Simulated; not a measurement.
```
CELL_PARAMETERS angstrom
3.23972 0.00000 0.00000
-1.61986 2.80568 0.00000
0.00000 0.00000 5.29752
ATOMIC_POSITIONS crystal
Co 0.33333 0.66667 0.50336
Co 0.00000 0.00000 0.00347
O 0.33333 0.66667 0.87156
O 0.00000 0.00000 0.37161
```

Space group P6₃mc (the run itself found P3m1); a cell that goes back to a database of computed crystals (as listed there, or changed since), not necessarily the ambient phase; computed pressure about −14 GPa in this cell; the program warned that a starting moment wasn't kept; spin-polarised.

Level of theory: Kohn-Sham DFT of a periodic cell, PBEsol, built-in PAW.

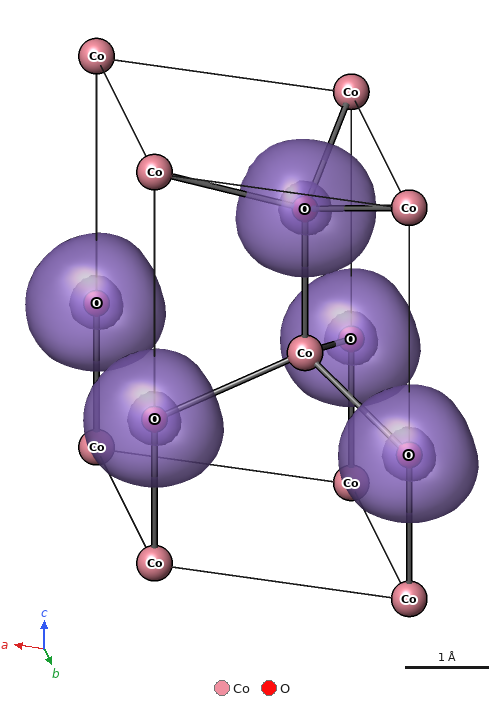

CoO. Isosurface of the ELF at 0.65 (purple), seen at an oblique angle. Only the valence region is drawn (cores and ρ < 0.01 e/Å³ removed). Sticks mark near contacts.

Q: Identify the bonds, lone pairs and shells in this picture.

A: The ELF exceeds this value in two regions wrapped around O (the valence shell of each), counted in one cell of 4 atoms. Any copies at cell faces, edges or corners count once. Profiles from the grid: Co–O (1.95 Å): the ELF peaks at about 0.85 in the valence shell of O, 0.6 Å from its nucleus, and is about 0.20 at the midpoint: no shared electron pair shows on this line. Co–O (2.00 Å): the ELF peaks at about 0.85 in the valence shell of O, 0.6 Å from its nucleus, and is about 0.15 at the midpoint: no shared electron pair shows on this line.

Q: Which magnetic arrangement did the calculation end in?

A: Antiferromagnetic in this solution, which needn't be the ground state, with some nearest magnetic neighbours parallel and some opposed; site moments Co: +2.1 μB and −2.1 μB in one cell of 4 atoms, with smaller moments on O (±0.16 μB).

The PBEsol single point behind this (4 atoms in its input) needed 22 s of wall time on 2 threads of Arm Neoverse V2, with a peak memory of 0.43 GiB. Launch command: `dft run input.yaml --threads 2 --pin off --max-ram 5632MiB --backend cpu --events-out ev --progress --plain --runs-dir out`. The host was shared with other jobs. The program was a development build.
